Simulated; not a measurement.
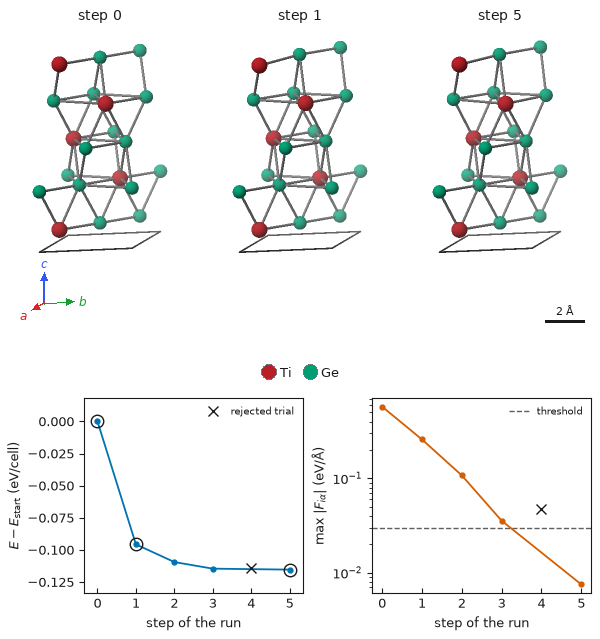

Frames of a constrained relaxation of a slab of composition TiGe2 (cut from the Fddd phase), marked on the history of the run. A ball-and-stick model of the cell of the calculation, outlined in the plane, without the vacuum (origin shifted), seen slightly off an axis.

Case: clean slab, lower half held. The slab is the (0 1 0) face of TiGe2. 6 atoms are held fixed.

Method: DFT PBE+D3(BJ), scalar-relativistic, plane waves, PAW.

Input
```yaml
crystal:
  lattice:
    - [4.9859614387, 0.0, 0.0]
    - [-2.4929807194, 4.2549603224, 0.0]
    - [0.0, 0.0, 25.7370988858]
  atoms:
    - { symbol: Ti, position: [0.0, 0.5, 0.3302625536] }
    - { symbol: Ge, position: [0.6681323723, 0.8362647447, 0.3302625536] }
    - { symbol: Ge, position: [0.3318676277, 0.1637352553, 0.3302625536] }
    - { symbol: Ti, position: [0.5, 0.0, 0.4151312768] }
    - { symbol: Ge, position: [0.8318676277, 0.6637352553, 0.4151312768] }
    - { symbol: Ge, position: [0.1681323723, 0.3362647447, 0.4151312768] }
    - { symbol: Ti, position: [0.5, 0.5, 0.5] }
    - { symbol: Ge, position: [0.1681323723, 0.8362647447, 0.5] }
    - { symbol: Ge, position: [0.8318676277, 0.1637352553, 0.5] }
    - { symbol: Ti, position: [0.0, 0.0, 0.5848687232] }
    - { symbol: Ge, position: [0.3318676277, 0.6637352553, 0.5848687232] }
    - { symbol: Ge, position: [0.6681323723, 0.3362647447, 0.5848687232] }
    - { symbol: Ti, position: [0.0, 0.5, 0.6697374464] }
    - { symbol: Ge, position: [0.6681323723, 0.8362647447, 0.6697374464] }
    - { symbol: Ge, position: [0.3318676277, 0.1637352553, 0.6697374464] }
basis:
  ecutwfc: 420
kpoints:
  mp_grid: { grid: [7, 7, 1] }
hamiltonian:
  xc: pbe
  dispersion: d3bj
scf:
  occupations: { method: gaussian, width: 0.1 }
output:
  forces: true
  eigenvalues: true
relax:
  adjacent_minimum: "off"
  f_tol: 0.03
  max_steps: 70
  constraints: [{ sites: [0, 1, 2, 3, 4, 5] }]
efield:
  axis: 3
  dipole_correction: true
  ramp_width: 0.04
```

Launched with:
```bash
dft run input.yaml --threads 2 --pin off --max-ram 5120MiB --backend cpu --events-out ev --progress --plain --runs-dir out
```

What happens along the run?

The largest moves, 0.18 Å, are those of Ge14 and Ge15. Ge14 goes at 23° to the normal (+c side). Largest moves by element: Ge 0.18 Å, Ti 0.02 Å. The cell stays as it was. Near-neighbour distances that change, for instance: Ge14–Ge15 2.856 → 2.990 Å, Ge14–Ge15 (another image) 2.856 → 2.739 Å, Ti10–Ge14 2.610 → 2.722 Å, Ge11–Ge12 2.856 → 2.954 Å. After 4 accepted moves (5 points after the start) the energy has fallen by 0.115 eV per cell of the calculation. Largest force component left free by the constraints: 0.58 eV/Å at the start, 0.0075 eV/Å at the end. The line search rejected the trial step at point 4 of the run, counted from 0. Cost: 14 min on 2 threads of Intel(R) Xeon(R) Platinum 8259CL CPU @ 2.50GHz (Skylake/Cascade Lake), on a shared host, peak memory 1.8 GiB. From step 0 to 1: Ge atoms move most (0.16 Å), energy −95.6 meV per cell of the calculation. From step 1 to 5: Ge atoms move most (0.06 Å), energy −19.6 meV per cell of the calculation.

| step | E − E(0), meV/atom | largest force component, eV/Å | note |
| --- | --- | --- | --- |
| 0 | 0.00 | 0.5758 |  |
| 1 | -6.38 | 0.2586 |  |
| 2 | -7.29 | 0.1076 |  |
| 3 | -7.64 | 0.0356 |  |
| 4 | -7.62 | 0.0478 | rejected |
| 5 | -7.69 | 0.0075 |  |
